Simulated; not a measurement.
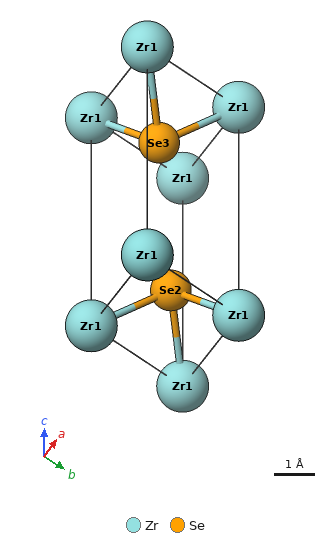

Fig. 1: The structure as given in the input (ball-and-stick view of the cell of the calculation, seen at an oblique angle; atoms are numbered from 1 in the order of the input). Near neighbours in the crystal (not all of them lie inside the picture): Zr has 6 Se at 2.68 Å; Se has 3 Zr at 2.68 Å.

## ZrSe2: single-point calculation

ZrSe2 (3 atoms in the cell), computed with DFT LDA+D3(BJ), scalar-relativistic, plane waves, PAW, PAW set soft_1, no spin polarisation.

The structure derives from an entry of the Crystallography Open Database. Figures and captions count atoms from 1; the log counts them from 0 in places.

**The input**
```yaml
crystal:
  lattice:
    - [3.7979980586, 0.0, 0.0]
    - [-1.8989990293, 3.2891628022, 0.0]
    - [0.0, 0.0, 6.192]
  atoms:
    - { symbol: Zr, position: [0.0, 0.0, 0.0] }
    - { symbol: Se, position: [0.3333333333, 0.6666666667, 0.25] }
    - { symbol: Se, position: [0.6666666667, 0.3333333333, 0.75] }
basis:
  ecutwfc: 420
kpoints:
  mp_grid: { grid: [6, 6, 4] }
hamiltonian:
  xc: lda
  pseudopotentials: { kind: paw, paw: { folder: soft_1 } }
  dispersion: d3bj
scf:
  occupations: { method: gaussian, width: 0.1 }
output:
  forces: true
  stress: true
  eigenvalues: true
```

Run on 4 threads of Arm Neoverse V2, 24 GiB of memory available, shared host.

Command:
```bash
dft run input.yaml --threads 4 --pin off --max-ram 8192MiB --backend cpu --events-out ev --progress --plain --runs-dir out
```

**Output**
```
Warning: [file] the record states the generating functional pbe (its physics header spells it `PBE`), which answers neither for hamiltonian.xc's functional nor for the lda family's — results may be inconsistent (PPs are generated against a specific XC)
Warning: [file] the record states the generating functional pbe (its physics header spells it `PBE`), which answers neither for hamiltonian.xc's functional nor for the lda family's — results may be inconsistent (PPs are generated against a specific XC)
Warning: the engine holds no damping parameters fitted to this dispersion correction and functional, so the run takes those fitted to pbe (hamiltonian.dispersion, under Limitations)
Engine: dft, aarch64-unknown-linux-gnu
Pseudopotentials: kind: paw
Pseudopotential: Zr, paw, valence charge 12, recommended cutoff 420 eV (normal), [file]
Pseudopotential: Se, paw, valence charge 16, recommended cutoff 420 eV (normal), [file]
Functional definition: SPW92
  exchange = slater_x
  correlation = pw_c
Crystal: 3 atoms, lattice volume = 77.352 Å³
Basis set: ecut = 420 eV, 1521 PW (Γ)
Bands: 27, of which v1, the nominal top of the filled ones, is band 22 counted from 1 (21 counted from 0)
Symmetry: 12 space group operations
Space group: P-3m1 (ITA 164), of the structure as read, at distance tolerance 4.3e-5 Å
k-points: 24 of 144
Non-local potential: Zr, projectors of the file, l = 0: 3, l = 1: 2, l = 2: 2, l = 3: 1
Non-local potential: Se, projectors of the file, l = 0: 2, l = 1: 2, l = 2: 3, l = 3: 1
PAW form: soft (Blöchl's): semilocal exchange-correlation on the pseudo side does not see the compensation charge
PAW frozen core: Zr, regenerated for the run's functional, and the local potential with it (the file was generated under x = pbe(κ = 0.804, μ = 0.2195149727645171), c = pbe(β = 0.06672455060314922))
PAW frozen core: Se, regenerated for the run's functional, and the local potential with it (the file was generated under x = pbe(κ = 0.804, μ = 0.2195149727645171), c = pbe(β = 0.06672455060314922))
PAW one-centre angular grid: Zr, 590 points (default); XC on 64 Gauss nodes
PAW one-centre angular grid: Se, 590 points (default); XC on 64 Gauss nodes
Initial density: superposition of atomic densities (chi_scale 0.1, normalization cell, long waves kept (reshape's long-wave potential 0.07 eV rms))
Initial wavefunctions: pseudopotential atomic-orbital guess
Functional: x = slater, c = lda
SCF iter   1: F=—  HF=-14852.080954 eV  |F-HF|=—  |Δ(HF+E_count)|=         —  Δρ=8.05e-2  dr2=1.98e1  ethr=3.10e-3  ⟨swp⟩=6.0  Hψ=2659  notcnv=0
preconditioner: auto → LDOS  [metal: Δε(μ)=0.087 eV  Ē_g=7.020 eV  σ=0.100 eV  W_gap=0.42  n_scr=22 (ndim 8)  ℏωp=16.9 eV  f_vac=0.026  D(μ)=1.67/eV (n_scr^D=8)  β→1.0]
SCF iter   2: F=—  HF=-14850.622512 eV  |F-HF|=—  |Δ(HF+E_count)|=    1.46e0  Δρ=5.37e-2  dr2=6.65e0  ethr=3.10e-3  ⟨swp⟩=4.0  Hψ=1768  notcnv=0  defer=3
preconditioner: auto → Resta (q_TF=auto, 2.483 Å⁻¹)  ε∞=4.9  [insulator: Δε(μ)=0.833 eV  Ē_g=8.599 eV  σ=0.100 eV  W_gap=1.00  n_scr=22 (ndim 8)  ℏωp=16.9 eV  f_vac=0.057  D(μ)=0.00/eV (n_scr^D=0)  ε∞_Penn≈4.9  β→0.5]
SCF iter   3: F=—  HF=-14849.194371 eV  |F-HF|=—  |Δ(HF+E_count)|=    1.43e0  Δρ=1.48e-2  dr2=2.91e-1  ethr=3.10e-3  ⟨swp⟩=3.7  Hψ=1333  notcnv=0  defer=17
SCF iter   4: F=—  HF=-14849.134272 eV  |F-HF|=—  |Δ(HF+E_count)|=   6.01e-2  Δρ=4.43e-3  dr2=2.52e-2  ethr=6.61e-4  ⟨swp⟩=2.0  Hψ=893  notcnv=0  defer=20
SCF iter   5: F=—  HF=-14849.129001 eV  |F-HF|=—  |Δ(HF+E_count)|=   5.27e-3  Δρ=1.09e-3  dr2=2.65e-3  ethr=5.73e-5  ⟨swp⟩=2.0  Hψ=794  notcnv=0  defer=20
SCF iter   6: F=—  HF=-14849.128660 eV  |F-HF|=—  |Δ(HF+E_count)|=   3.41e-4  Δρ=3.80e-4  dr2=3.01e-4  ethr=6.03e-6  ⟨swp⟩=2.1  Hψ=765  notcnv=0  defer=20
SCF iter   7: F=—  HF=-14849.128604 eV  |F-HF|=—  |Δ(HF+E_count)|=   5.63e-5  Δρ=9.82e-5  dr2=7.44e-6  ethr=6.84e-7  ⟨swp⟩=2.0  Hψ=1131  notcnv=0  defer=20
SCF iter   8: F=—  HF=-14849.128600 eV  |F-HF|=—  |Δ(HF+E_count)|=   4.54e-6  Δρ=2.66e-5  dr2=7.44e-7  ethr=1.69e-8  ⟨swp⟩=2.0  Hψ=1159  notcnv=0  defer=20
SCF iter   9: F=-14849.128600 eV  HF=-14849.128600 eV  |F-HF|=3.86e-9  |Δ(HF+E_count)|=   2.38e-7  Δρ=6.52e-6  dr2=4.31e-8  ethr=2.27e-10  ⟨swp⟩=10.5  Hψ=3175  notcnv=0
SCF 1 converged in 9 iterations: F = -14849.128600 eV  dr2 = 4.31e-8
  greatest PAW one-centre occupation: 1.000 electrons in one spin orbital (limit 2), on the Se atom at site 2 (counted from 0), in its partial waves of l = 2
```

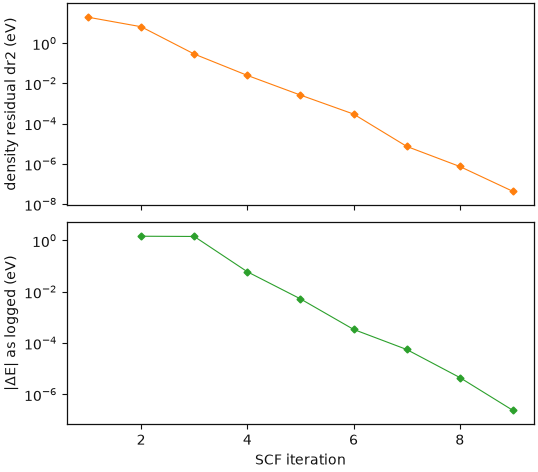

Fig. 2: Convergence of the self-consistent field: density residual dr2 and size of the energy change against the SCF iteration. The residual falls at every step.

```
SCF converged after 9 iterations
Free energy (F): -14849.128600 eV
Harris-Foulkes:  -14849.128600 eV  (|F-HF|=3.86e-9)
Internal energy: -14849.128388 eV  (E = F + TS)
E sigma→0 (E₀):  -14849.128494 eV
Entropy (-TS):   -0.000212 eV (-0.071 meV/atom)
Fermi energy:    8.291585 eV
--- Per-component energies (eV) ---
  E_band       = -925.367452
  E_kinetic    = 538.025534
  E_local      = -6350.368734  (includes V_loc(G=0)·N_el)
  E_nonlocal   = -623.864425
  E_hartree    = 3180.281147
  E_xc         = -323.455312
  E_vxc        = -364.038558  (∫ρ·V_xc dr)
  E_paw        = -6950.105322  (= ΣΔE_a)
  E_vpaw       = -485.686135  (= ΣTr[D̂ρ^β])
  E_aug_tail   = -0.000787  (compensation charges beyond the density's cutoff)
  E_ewald      = -4323.302722
  E_disp       = -1.142887  (pairwise vdW)
  E_core_change = 4.805120  (= ΣΔE_core)
  E_smearing   = -0.000212  (= −TS)
  E_closure    = 0.000000  (closes the sum)
  Σ components = -14849.128600   (vs F -14849.128600, Δ=0.00e0)
--- Forces (eV/Å), atoms counted from 1 ---
  atom   1  Zr    -0.00000000     0.00000000     0.00000000
  atom   2  Se    -0.00000000     0.00000000    -0.07998589
  atom   3  Se     0.00000000    -0.00000000     0.07998589
  max |Σ_I F_I| component: 1.16e-18 eV/Å
--- Stress (GPa, compression-positive) ---
       -6.068414       0.000000       0.000000
        0.000000      -6.068414      -0.000000
        0.000000      -0.000000      -4.507709
  P = ⅓ Tr σ = -5.5482 GPa (-55.482 kbar)
--- Band table (eV; the first three rows and the last of 24) ---
  k-point 0: bands = ["-41.1746", "-38.9205", "-38.9205", "-38.9203", "-38.9203", "-38.9153", "-38.9151", "-38.9121", "-38.9121", "-38.9120", "-38.9120", "-19.2856", "-19.1736", "-19.1736", "-5.1078", "-3.8518", "3.4359", "5.4287", "5.4287", "8.1119", "8.1119", "8.1606", "9.1310", "9.1310", "9.6456", "12.4736", "12.4736"]
  k-point 1: bands = ["-41.1746", "-38.9205", "-38.9205", "-38.9203", "-38.9203", "-38.9152", "-38.9151", "-38.9122", "-38.9122", "-38.9120", "-38.9120", "-19.2858", "-19.1736", "-19.1736", "-4.9993", "-4.0168", "3.8638", "5.4518", "5.4518", "7.1150", "8.0266", "8.0266", "9.1172", "9.1172", "9.9265", "12.6679", "12.6679"]
  k-point 2: bands = ["-41.1746", "-38.9206", "-38.9206", "-38.9202", "-38.9202", "-38.9152", "-38.9151", "-38.9122", "-38.9122", "-38.9119", "-38.9119", "-19.2860", "-19.1736", "-19.1736", "-4.8416", "-4.2287", "4.5616", "5.4759", "5.4759", "6.0413", "7.9442", "7.9442", "9.1028", "9.1028", "10.0205", "12.8749", "12.8749"]
  k-point 23: bands = ["-41.1640", "-38.9205", "-38.9204", "-38.9204", "-38.9168", "-38.9148", "-38.9148", "-38.9118", "-38.9118", "-38.9117", "-38.9117", "-19.3022", "-19.3022", "-19.2347", "-3.9167", "-3.9167", "4.4148", "4.4148", "4.7729", "5.7762", "6.1546", "6.1546", "9.8268", "10.2781", "10.2781", "13.0093", "13.0093"]
```

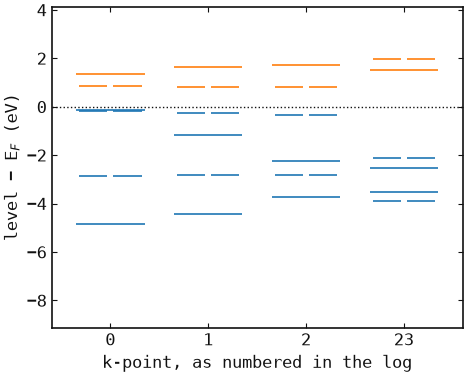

Fig. 3: Kohn–Sham levels near the Fermi level (dotted) at the few k-points that the log prints; levels within 0.02 eV of each other stand side by side. Among these points the highest filled and lowest empty levels are 0.94 eV apart; the gap on the full mesh, 0.29 eV, has an edge at a point that isn't printed.

**Results in brief**

```json
{"quantity": "outcome", "value": "converged"}
{"quantity": "space group (tolerance 0.01 Å)", "value": "P-3m1 (164)"}
{"quantity": "electrons treated", "value": "44"}
{"quantity": "free energy", "value": "−14849.1286 eV"}
{"quantity": "Fermi energy", "value": "8.292 eV"}
{"quantity": "gap on the k-point mesh", "value": "0.29 eV"}
{"quantity": "pressure", "value": "−5.55 GPa"}
{"quantity": "largest force (length of the vector)", "value": "0.080 eV/Å"}
{"quantity": "wall time", "value": "1.6 s (CPU time 4.5 s)"}
{"quantity": "peak memory", "value": "0.37 GiB"}
```

**Notes**

Notes on the run: the PAW datasets were made with another functional; the dispersion correction has no parameters fitted for this combination and takes those fitted for PBE. The cell is under a tension of 5.5 GPa at this level, so it is not at its equilibrium volume.
